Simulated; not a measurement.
# Geometry relaxation, with input and output: CoSi2 (part 1 of 2)

- system: CoSi2 (slab, 15 atoms in the cell)
- method: DFT PBEsol, scalar-relativistic, plane waves, PAW, no spin polarisation

The structure derives from an entry of the Crystallography Open Database. It belongs to a series of runs on one base structure; here: (1 0 0) slab, atoms relaxed.

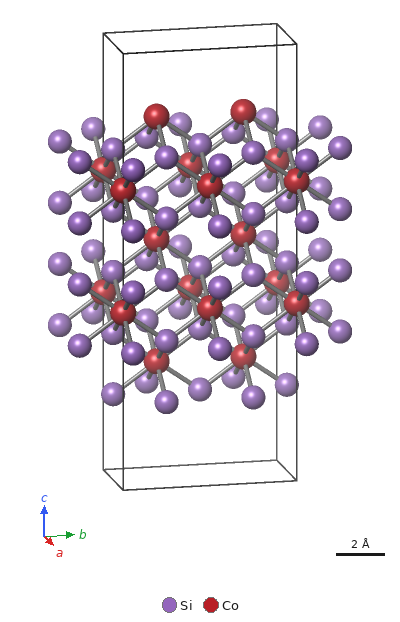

*The input geometry (ball-and-stick view of the 1 × 2 repeat of the cell, with the vacuum cut short, seen slightly off an axis; bonded neighbours outside the cell are drawn too). An atom can appear more than once, as a periodic image.*

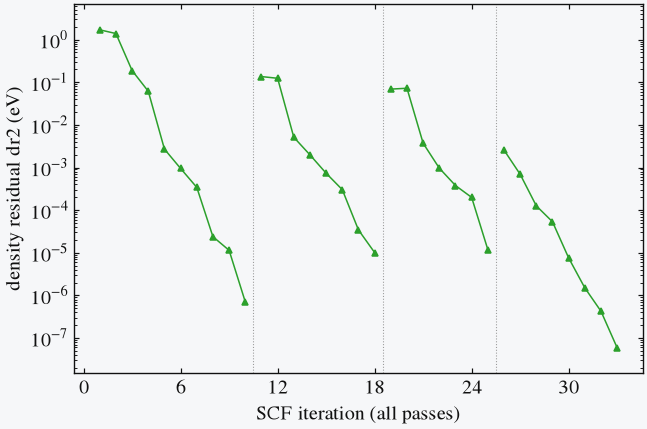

*Convergence of the self-consistent field: density residual dr2 against the SCF iteration. The dotted lines part the SCF passes of the relaxation: geometry steps, rejected trials and re-solves on a re-selected basis.*

The passes take 10, 8, 7 and 8 iterations.

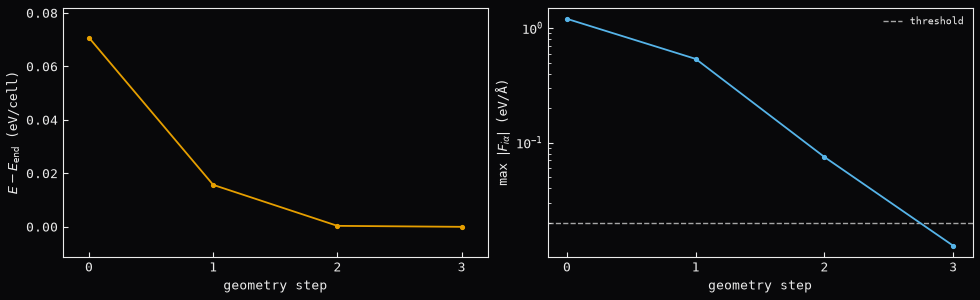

*Progress of the relaxation, step by step (the first geometry is step 0 here and step 1 in the log).*

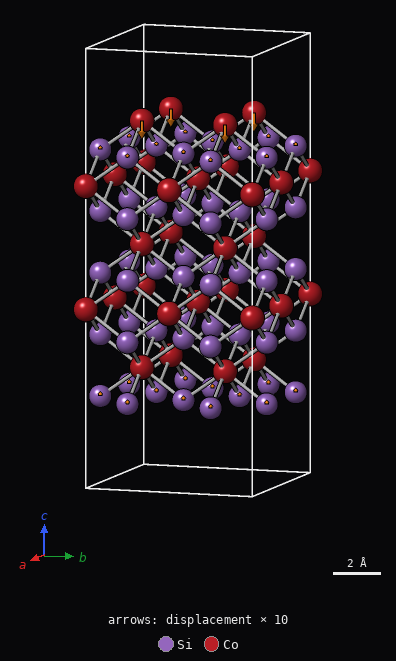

*The starting structure with the displacements as orange arrows, magnified 10 times (ball-and-stick view of the 2 × 2 repeat of the cell, with the vacuum cut short, seen slightly off an axis).*

The atom that moves furthest is Co15 (0.085 Å). Largest moves by element: Co 0.085 Å, Si 0.021 Å. The cell stays as it was. Among the contacts that change: Si13–Co15 2.300 → 2.242 Å, Co12–Si13 2.300 → 2.314 Å, Co9–Si10 2.300 → 2.293 Å. Among the angles that change: Co15–Si14–Co15 109.5° → 113.8°, Si13–Co15–Si13 109.5° → 113.8°, Si13–Co15–Si14 70.5° → 72.6°. After 3 geometry steps the energy has fallen by 70.7 meV per cell of the calculation. Largest force component: 1.2 eV/Å at the start, 0.013 eV/Å at the end. (Atoms are counted from 1 in the order of the input.)

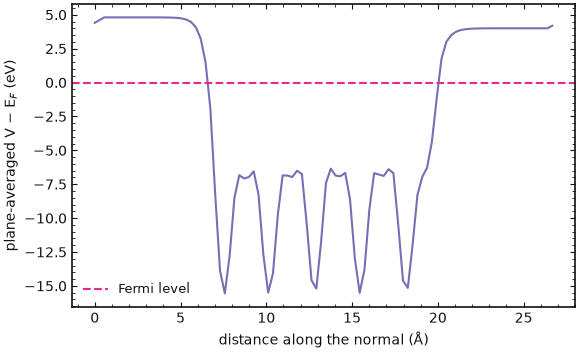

*Plane average of the electrostatic potential energy of an electron across the cell, from the Fermi level.*

The vacuum level lies 4.00 eV above the Fermi level on the upper side and 4.81 eV on the lower.

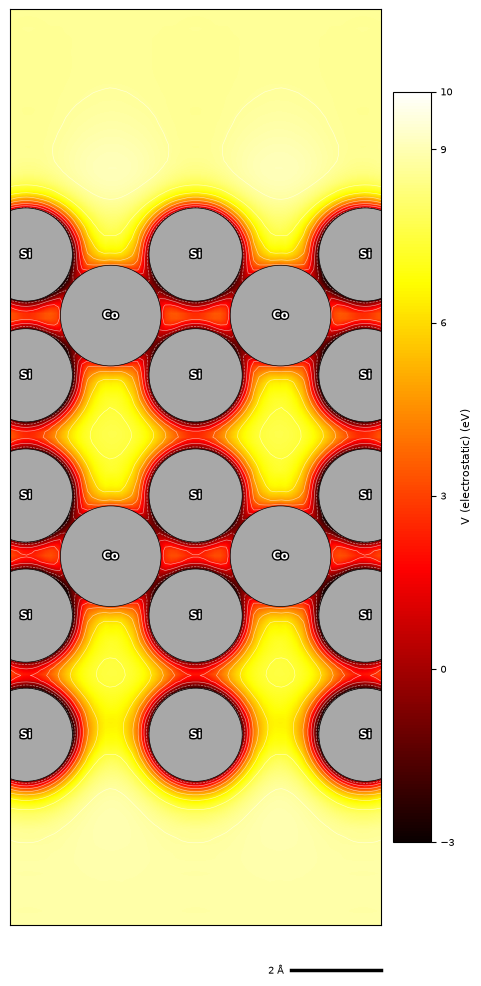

*Electrostatic potential (local pseudopotential plus Hartree) felt by an electron on the (010) plane of the calculation cell, a cut from vacuum to vacuum. Grey discs, where drawn, cover atomic cores.*

The plotted fields are those of the smooth pseudo-waves, so they aren't physical inside the PAW spheres.

These pictures come from the run below.

**The input**
```yaml
crystal:
  lattice:
    - [3.7565103743, 0.0, 0.0]
    - [0.0, 3.7565103743, 0.0]
    - [0.0, 0.0, 26.9531428165]
  atoms:
    - { symbol: Si, position: [0.5, 0.0, 0.2782606856] }
    - { symbol: Si, position: [0.0, 0.5, 0.2782606856] }
    - { symbol: Co, position: [0.5, 0.5, 0.3275360888] }
    - { symbol: Si, position: [0.0, 0.5, 0.376811492] }
    - { symbol: Si, position: [0.5, 0.0, 0.376811492] }
    - { symbol: Co, position: [0.0, 0.0, 0.4260868952] }
    - { symbol: Si, position: [0.5, 0.0, 0.4753622984] }
    - { symbol: Si, position: [0.0, 0.5, 0.4753622984] }
    - { symbol: Co, position: [0.5, 0.5, 0.5246377016] }
    - { symbol: Si, position: [0.0, 0.5, 0.5739131048] }
    - { symbol: Si, position: [0.5, 0.0, 0.5739131048] }
    - { symbol: Co, position: [0.0, 0.0, 0.623188508] }
    - { symbol: Si, position: [0.5, 0.0, 0.6724639112] }
    - { symbol: Si, position: [0.0, 0.5, 0.6724639112] }
    - { symbol: Co, position: [0.5, 0.5, 0.7217393144] }
basis:
  ecutwfc: 420
kpoints:
  mp_grid: { grid: [9, 9, 1] }
hamiltonian:
  xc: pbesol
scf:
  occupations: { method: gaussian, width: 0.1 }
output:
  forces: true
  eigenvalues: true
  write_density: true
  write_potential: true
  elf: true
  volumetric_format: npy
relax:
  adjacent_minimum: "off"
  f_tol: 0.02
  max_steps: 60
efield:
  axis: 3
  dipole_correction: true
  ramp_width: 0.04
```

Run as:
```bash
dft run input.yaml --threads 2 --pin off --max-ram 5120MiB --backend cpu --events-out ev --progress --plain --runs-dir out
```

**What the program printed**
```
Engine: dft, aarch64-unknown-linux-gnu
Pseudopotentials: kind: paw
Pseudopotential: Si, paw, valence charge 4, recommended cutoff 420 eV (normal), Si.paw
Pseudopotential: Co, paw, valence charge 17, recommended cutoff 420 eV (normal), Co.paw
Functional definition: PBEsol
  exchange = pbesol_x
  correlation = pbesol_c
Crystal: 15 atoms, lattice volume = 380.346 Å³
Basis set: ecut = 420 eV, 7411 PW (Γ), exchange–correlation on 54×54×384 points (8 copies of the dense FFT grid, shifted against one another)
Bands: 78, of which v1, the nominal top of the filled ones, is band 63 counted from 1 (62 counted from 0)
Symmetry: 8 space group operations
Space group: P4mm (ITA 99), of the structure as read, at distance tolerance 7.2e-5 Å
k-points: 15 of 81
Non-local potential: Si, projectors of the file, l = 0: 2, l = 1: 2, l = 2: 2
Non-local potential: Co, projectors of the file, l = 0: 3, l = 1: 2, l = 2: 3, l = 3: 1
PAW form: soft (Blöchl's): semilocal exchange-correlation on the pseudo side does not see the compensation charge
PAW frozen core: Si, regenerated for the run's functional, and the local potential with it (the file was generated under x = pbe(κ = 0.804, μ = 0.2195149727645171), c = pbe(β = 0.06672455060314922))
PAW frozen core: Co, regenerated for the run's functional, and the local potential with it (the file was generated under x = pbe(κ = 0.804, μ = 0.2195149727645171), c = pbe(β = 0.06672455060314922))
PAW one-centre angular grid: Si, 110 points (default); XC on 64 Gauss nodes
PAW one-centre angular grid: Co, 590 points (default); XC on 64 Gauss nodes
Initial density: superposition of atomic densities (neutral atoms: chi_scale 0, normalization atom), corrected by the library's trained network
Initial wavefunctions: pseudopotential atomic-orbital guess
Functional: x = pbesol(κ = 0.804, μ = 0.12345679012345678), c = pbesol(β = 0.046)
SCF iter   1: F=—  HF=-31683.991243 eV  |F-HF|=—  |Δ(HF+E_count)|=         —  Δρ=1.54e-2  dr2=1.70e0  ethr=1.77e-3  p=0.071 e·Å  D=3.40e-2 V/Å  ΔV_dip=-0.92 eV  dr2_dipole=1.44e-1  V_vac-E_F(+/−)=3.81/4.72 eV  ⟨swp⟩=10.8  Hψ=6631  notcnv=0  defer=11
efield: sawtooth ramp at fractional position 0.9800 (placed from the atoms, in the widest stretch of the axis that holds none; the zero of the levels goes with the place), width 0.0400; the density the first Hamiltonian is built on has a dipole p = 0.071 e·Å; the dipole correction subtracts the counter field D = 3.40e-2 V/Å, which shifts the + side's vacuum level by -0.92 eV against the − side's; the planar-averaged density in the ramp window peaks in size at 3.2e-5 e/Å³
preconditioner: auto → LDOS  [metal: Δε(μ)=0.068 eV  Ē_g=6.619 eV  σ=0.100 eV  W_gap=0.36  n_scr=70 (ndim 8)  ℏωp=17.6 eV  f_vac=0.442  D(μ)=6.95/eV (n_scr^D=42)  β→1.0]
SCF iter   2: F=—  HF=-31684.055559 eV  |F-HF|=—  |Δ(HF+E_count)|=   6.43e-2  Δρ=2.37e-2  dr2=1.39e0  ethr=1.36e-3  p=0.072 e·Å  D=3.43e-2 V/Å  ΔV_dip=-0.92 eV  dr2_dipole=1.29e-2  V_vac-E_F(+/−)=3.89/4.81 eV  ⟨swp⟩=2.0  Hψ=1818  notcnv=0  defer=115
SCF iter   3: F=—  HF=-31683.929692 eV  |F-HF|=—  |Δ(HF+E_count)|=   1.26e-1  Δρ=8.49e-3  dr2=1.88e-1  ethr=1.11e-3  p=0.074 e·Å  D=3.50e-2 V/Å  ΔV_dip=-0.94 eV  dr2_dipole=1.03e-2  V_vac-E_F(+/−)=3.86/4.81 eV  ⟨swp⟩=2.0  Hψ=1403  notcnv=0  defer=115
SCF iter   4: F=—  HF=-31683.927843 eV  |F-HF|=—  |Δ(HF+E_count)|=   1.85e-3  Δρ=4.85e-3  dr2=6.15e-2  ethr=1.51e-4  p=0.077 e·Å  D=3.67e-2 V/Å  ΔV_dip=-0.99 eV  dr2_dipole=4.40e-4  V_vac-E_F(+/−)=3.84/4.82 eV  ⟨swp⟩=2.1  Hψ=1757  notcnv=0  defer=115
SCF iter   5: F=—  HF=-31683.922920 eV  |F-HF|=—  |Δ(HF+E_count)|=   4.92e-3  Δρ=1.08e-3  dr2=2.70e-3  ethr=4.92e-5  p=0.076 e·Å  D=3.61e-2 V/Å  ΔV_dip=-0.97 eV  dr2_dipole=1.10e-4  V_vac-E_F(+/−)=3.85/4.82 eV  ⟨swp⟩=1.9  Hψ=1594  notcnv=0  defer=115
SCF iter   6: F=—  HF=-31683.922816 eV  |F-HF|=—  |Δ(HF+E_count)|=   1.04e-4  Δρ=5.55e-4  dr2=9.49e-4  ethr=2.16e-6  p=0.075 e·Å  D=3.57e-2 V/Å  ΔV_dip=-0.96 eV  dr2_dipole=2.57e-6  V_vac-E_F(+/−)=3.85/4.81 eV  ⟨swp⟩=3.0  Hψ=2212  notcnv=0  defer=115
SCF iter   7: F=—  HF=-31683.922787 eV  |F-HF|=—  |Δ(HF+E_count)|=   2.95e-5  Δρ=3.28e-4  dr2=3.42e-4  ethr=7.59e-7  p=0.075 e·Å  D=3.57e-2 V/Å  ΔV_dip=-0.96 eV  dr2_dipole=7.56e-7  V_vac-E_F(+/−)=3.85/4.81 eV  ⟨swp⟩=2.1  Hψ=1424  notcnv=0  defer=115
SCF iter   8: F=—  HF=-31683.922774 eV  |F-HF|=—  |Δ(HF+E_count)|=   1.23e-5  Δρ=7.91e-5  dr2=2.38e-5  ethr=2.73e-7  p=0.075 e·Å  D=3.57e-2 V/Å  ΔV_dip=-0.96 eV  dr2_dipole=2.37e-9  V_vac-E_F(+/−)=3.85/4.81 eV  ⟨swp⟩=2.0  Hψ=1288  notcnv=0  defer=115
SCF iter   9: F=—  HF=-31683.922781 eV  |F-HF|=—  |Δ(HF+E_count)|=   7.08e-6  Δρ=6.64e-5  dr2=1.14e-5  ethr=8.00e-9  p=0.075 e·Å  D=3.56e-2 V/Å  ΔV_dip=-0.96 eV  dr2_dipole=7.15e-8  V_vac-E_F(+/−)=3.85/4.81 eV  ⟨swp⟩=26.8  Hψ=14000  notcnv=0
SCF iter  10: F=-31683.922784 eV  HF=-31683.922783 eV  |F-HF|=7.71e-7  |Δ(HF+E_count)|=   1.36e-6  Δρ=1.43e-5  dr2=7.04e-7  ethr=8.00e-9  p=0.075 e·Å  D=3.56e-2 V/Å  ΔV_dip=-0.96 eV  dr2_dipole=5.53e-8  V_vac-E_F(+/−)=3.85/4.81 eV  ⟨swp⟩=16.2  Hψ=10689  notcnv=0
SCF 1 converged in 10 iterations: F = -31683.922784 eV  dr2 = 7.04e-7
  Residual-converged pass: ⟨swp⟩=1.0  Hψ=1230  notcnv=0  max |occ|·‖R‖ = 7.1e-9 eV (tolerance 1.0e-8 eV)  dr2=7.04e-7  dr2_onsite=1.08e-7  max |Δocc| = 1.2e-10
  greatest PAW one-centre occupation: 1.002 electrons in one spin orbital (limit 2), on the Co atom at site 14 (counted from 0), in its partial waves of l = 1
relax step   1: F+E_penalty+E_count = -31683.92278352 eV  Δ(F+E_penalty+E_count) = +0.000e0 eV  max|allowed force component| = 1.205e0 eV/Å  Δτ_max = 0.0000 Å  (10 SCF iters, dr2 threshold 1.00e-5 eV, accepted)
Initial density: handed on by an earlier stage of this run
Initial wavefunctions: those handed on with the density
iter 1 solved again at ethr=1.11e-4 eV; its pass at ethr=3.10e-3 eV (dr2=1.39e-1 eV) is discarded
SCF iter   1: F=—  HF=-31683.989508 eV  |F-HF|=—  |Δ(HF+E_count)|=         —  Δρ=5.02e-3  dr2=1.36e-1  ethr=1.11e-4  p=0.075 e·Å  D=3.56e-2 V/Å  ΔV_dip=-0.96 eV  dr2_dipole=1.18e-2  V_vac-E_F(+/−)=3.84/4.80 eV  ⟨swp⟩=2.0  Hψ=3178  notcnv=0  defer=121
efield: sawtooth ramp at fractional position 0.9800 (handed on by an earlier solve), width 0.0400; the density the first Hamiltonian is built on has a dipole p = 0.075 e·Å; the dipole correction subtracts the counter field D = 3.56e-2 V/Å, which shifts the + side's vacuum level by -0.96 eV against the − side's; the planar-averaged density in the ramp window peaks in size at 1.3e-5 e/Å³
preconditioner: auto → LDOS  [metal: Δε(μ)=0.006 eV  Ē_g=6.667 eV  σ=0.100 eV  W_gap=0.04  n_scr=70 (ndim 8)  ℏωp=17.6 eV  f_vac=0.444  D(μ)=6.69/eV (n_scr^D=34)  β→1.0]
SCF iter   2: F=—  HF=-31683.985854 eV  |F-HF|=—  |Δ(HF+E_count)|=   3.65e-3  Δρ=5.87e-3  dr2=1.24e-1  ethr=1.09e-4  p=0.074 e·Å  D=3.53e-2 V/Å  ΔV_dip=-0.95 eV  dr2_dipole=5.02e-6  V_vac-E_F(+/−)=3.84/4.80 eV  ⟨swp⟩=2.1  Hψ=1759  notcnv=0  defer=121
SCF iter   3: F=—  HF=-31683.977130 eV  |F-HF|=—  |Δ(HF+E_count)|=   8.72e-3  Δρ=1.13e-3  dr2=5.13e-3  ethr=9.89e-5  p=0.073 e·Å  D=3.46e-2 V/Å  ΔV_dip=-0.93 eV  dr2_dipole=1.98e-4  V_vac-E_F(+/−)=3.87/4.80 eV  ⟨swp⟩=2.0  Hψ=1465  notcnv=0  defer=121
SCF iter   4: F=—  HF=-31683.977334 eV  |F-HF|=—  |Δ(HF+E_count)|=   2.04e-4  Δρ=8.76e-4  dr2=1.98e-3  ethr=4.10e-6  p=0.071 e·Å  D=3.37e-2 V/Å  ΔV_dip=-0.91 eV  dr2_dipole=4.04e-6  V_vac-E_F(+/−)=3.90/4.81 eV  ⟨swp⟩=2.9  Hψ=1955  notcnv=0  defer=121
SCF iter   5: F=—  HF=-31683.977625 eV  |F-HF|=—  |Δ(HF+E_count)|=   2.91e-4  Δρ=4.82e-4  dr2=7.35e-4  ethr=1.58e-6  p=0.070 e·Å  D=3.32e-2 V/Å  ΔV_dip=-0.90 eV  dr2_dipole=1.23e-4  V_vac-E_F(+/−)=3.91/4.81 eV  ⟨swp⟩=2.0  Hψ=1318  notcnv=0  defer=121
SCF iter   6: F=—  HF=-31683.977786 eV  |F-HF|=—  |Δ(HF+E_count)|=   1.61e-4  Δρ=2.63e-4  dr2=3.02e-4  ethr=5.88e-7  p=0.070 e·Å  D=3.31e-2 V/Å  ΔV_dip=-0.89 eV  dr2_dipole=8.62e-5  V_vac-E_F(+/−)=3.92/4.81 eV  ⟨swp⟩=1.3  Hψ=1052  notcnv=0  defer=121
SCF iter   7: F=—  HF=-31683.977845 eV  |F-HF|=—  |Δ(HF+E_count)|=   5.85e-5  Δρ=1.03e-4  dr2=3.43e-5  ethr=7.27e-8  p=0.069 e·Å  D=3.27e-2 V/Å  ΔV_dip=-0.88 eV  dr2_dipole=1.76e-6  V_vac-E_F(+/−)=3.93/4.81 eV  ⟨swp⟩=24.0  Hψ=14461  notcnv=0
SCF iter   8: F=-31683.977834 eV  HF=-31683.977843 eV  |F-HF|=9.06e-6  |Δ(HF+E_count)|=   1.32e-6  Δρ=5.93e-5  dr2=1.01e-5  ethr=2.75e-8  p=0.069 e·Å  D=3.26e-2 V/Å  ΔV_dip=-0.88 eV  dr2_dipole=1.93e-7  V_vac-E_F(+/−)=3.93/4.81 eV  ⟨swp⟩=15.6  Hψ=12047  notcnv=0
SCF 2 converged in 8 iterations: F = -31683.977834 eV  dr2 = 1.01e-5
  Residual-converged pass: ⟨swp⟩=1.1  Hψ=1231  notcnv=0  max |occ|·‖R‖ = 7.0e-9 eV (tolerance 1.0e-8 eV)  dr2=1.01e-5  dr2_onsite=2.04e-6  max |Δocc| = 1.2e-10
  greatest PAW one-centre occupation: 1.001 electrons in one spin orbital (limit 2), on the Co atom at site 14 (counted from 0), in its partial waves of l = 1
relax step   2: F+E_penalty+E_count = -31683.97783415 eV  Δ(F+E_penalty+E_count) = -5.505e-2 eV  max|allowed force component| = 5.388e-1 eV/Å  Δτ_max = 0.0511 Å  (8 SCF iters, dr2 threshold 9.08e-5 eV, accepted)
SCF iter   1: F=—  HF=-31683.999538 eV  |F-HF|=—  |Δ(HF+E_count)|=         —  Δρ=3.57e-3  dr2=6.91e-2  ethr=6.85e-4  p=0.069 e·Å  D=3.26e-2 V/Å  ΔV_dip=-0.88 eV  dr2_dipole=7.43e-3  V_vac-E_F(+/−)=3.92/4.80 eV  ⟨swp⟩=3.1  Hψ=1844  notcnv=0  defer=120
efield: sawtooth ramp at fractional position 0.9800 (handed on by an earlier solve), width 0.0400; the density the first Hamiltonian is built on has a dipole p = 0.069 e·Å; the dipole correction subtracts the counter field D = 3.26e-2 V/Å, which shifts the + side's vacuum level by -0.88 eV against the − side's; the planar-averaged density in the ramp window peaks in size at 1.0e-5 e/Å³
preconditioner: auto → LDOS  [metal: Δε(μ)=0.004 eV  Ē_g=6.675 eV  σ=0.100 eV  W_gap=0.02  n_scr=70 (ndim 8)  ℏωp=17.6 eV  f_vac=0.445  D(μ)=6.64/eV (n_scr^D=34)  β→1.0]
SCF iter   2: F=—  HF=-31683.997386 eV  |F-HF|=—  |Δ(HF+E_count)|=   2.15e-3  Δρ=4.48e-3  dr2=7.24e-2  ethr=5.53e-5  p=0.067 e·Å  D=3.21e-2 V/Å  ΔV_dip=-0.86 eV  dr2_dipole=6.79e-6  V_vac-E_F(+/−)=3.94/4.80 eV  ⟨swp⟩=2.6  Hψ=2060  notcnv=0  defer=122
SCF iter   3: F=—  HF=-31683.992977 eV  |F-HF|=—  |Δ(HF+E_count)|=   4.41e-3  Δρ=1.04e-3  dr2=3.71e-3  ethr=5.53e-5  p=0.066 e·Å  D=3.15e-2 V/Å  ΔV_dip=-0.85 eV  dr2_dipole=3.41e-5  V_vac-E_F(+/−)=3.96/4.80 eV  ⟨swp⟩=2.0  Hψ=1421  notcnv=0  defer=122
SCF iter   4: F=—  HF=-31683.992957 eV  |F-HF|=—  |Δ(HF+E_count)|=   1.97e-5  Δρ=5.84e-4  dr2=9.66e-4  ethr=2.96e-6  p=0.065 e·Å  D=3.09e-2 V/Å  ΔV_dip=-0.83 eV  dr2_dipole=6.58e-6  V_vac-E_F(+/−)=3.97/4.81 eV  ⟨swp⟩=3.0  Hψ=1833  notcnv=0  defer=122
SCF iter   5: F=—  HF=-31683.993075 eV  |F-HF|=—  |Δ(HF+E_count)|=   1.18e-4  Δρ=3.18e-4  dr2=3.78e-4  ethr=7.73e-7  p=0.064 e·Å  D=3.05e-2 V/Å  ΔV_dip=-0.82 eV  dr2_dipole=8.24e-5  V_vac-E_F(+/−)=3.99/4.81 eV  ⟨swp⟩=2.0  Hψ=1457  notcnv=0  defer=122
SCF iter   6: F=—  HF=-31683.993158 eV  |F-HF|=—  |Δ(HF+E_count)|=   8.30e-5  Δρ=1.98e-4  dr2=1.99e-4  ethr=3.02e-7  p=0.064 e·Å  D=3.03e-2 V/Å  ΔV_dip=-0.82 eV  dr2_dipole=6.19e-5  V_vac-E_F(+/−)=3.99/4.81 eV  ⟨swp⟩=1.2  Hψ=1063  notcnv=0  defer=122
SCF iter   7: F=-31683.993165 eV  HF=-31683.993177 eV  |F-HF|=1.12e-5  |Δ(HF+E_count)|=   1.86e-5  Δρ=5.73e-5  dr2=1.19e-5  ethr=1.45e-8  p=0.063 e·Å  D=2.99e-2 V/Å  ΔV_dip=-0.81 eV  dr2_dipole=8.93e-7  V_vac-E_F(+/−)=4.00/4.81 eV  ⟨swp⟩=23.3  Hψ=13216  notcnv=0
SCF 3 converged in 7 iterations: F = -31683.993165 eV  dr2 = 1.19e-5
relax step   3: F+E_penalty+E_count = -31683.99316534 eV  Δ(F+E_penalty+E_count) = -1.533e-2 eV  max|allowed force component| = 7.505e-2 eV/Å  Δτ_max = 0.0379 Å  (7 SCF iters, dr2 threshold 1.81e-5 eV, accepted)
```

The PBEsol relaxation behind this (15 atoms in its input) took 2.2 min of wall time on 2 threads of Arm Neoverse V2, with a peak memory of 0.88 GiB. The host was shared with other jobs. The program was a development build.
